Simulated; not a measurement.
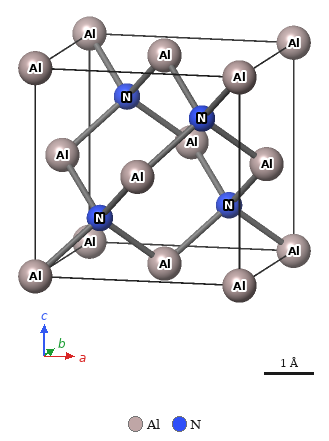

Phonons of crystalline AlN relaxed at 1 GPa, space group F-43m (No. 216), at the zone centre. The picture is a ball-and-stick view of the conventional cell (4 times the calculation's cell), seen slightly off an axis. Lengths and directions refer to the drawn axes.

Computed with DFT PBEsol, scalar-relativistic, plane waves, PAW.

The input:
```yaml
crystal:
  lattice:
    - [0.0, 2.1852429038, 2.1852429038]
    - [2.1852429038, 0.0, 2.1852429038]
    - [2.1852429038, 2.1852429038, 0.0]
  atoms:
    - { symbol: Al, position: [0.0, 0.0, 0.0] }
    - { symbol: "N", position: [0.75, 0.75, 0.75] }
basis:
  ecutwfc: 420
kpoints:
  mp_grid: { grid: [10, 10, 10] }
hamiltonian:
  xc: pbesol
scf:
  occupations: { method: fixed }
output:
  eigenvalues: true
phonons:
  method: dfpt
  dielectric: true
  rigid_motions: translations
  eigenvectors: true
```

Command:
```bash
dft run input.yaml --threads 1 --pin off --max-ram 3072MiB --backend cpu --events-out ev --progress --plain --runs-dir out
```

Frequencies are those without the non-analytic (LO–TO) term.

### Give the spectrum at this point.

The calculation's cell holds 2 atoms, so there are 3 optical modes, in 1 level. The optical modes span T₂. No level is unstable.

| level | symmetry | frequency (cm⁻¹) | activity |
| --- | --- | --- | --- |
| 1 | T₂ | 653 | infrared- and Raman-active |

The modes drawn as arrows (one member of each degenerate set):

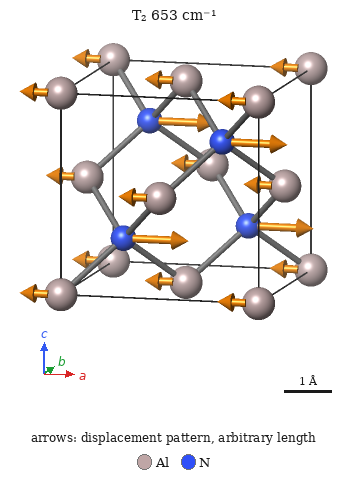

Cost: the PBEsol phonon run behind this took 13 s (wall time) on one thread of Intel Xeon 6975P-C (Granite Rapids), with a peak memory of 0.48 GiB. The host was shared with other jobs. The program was a development build.
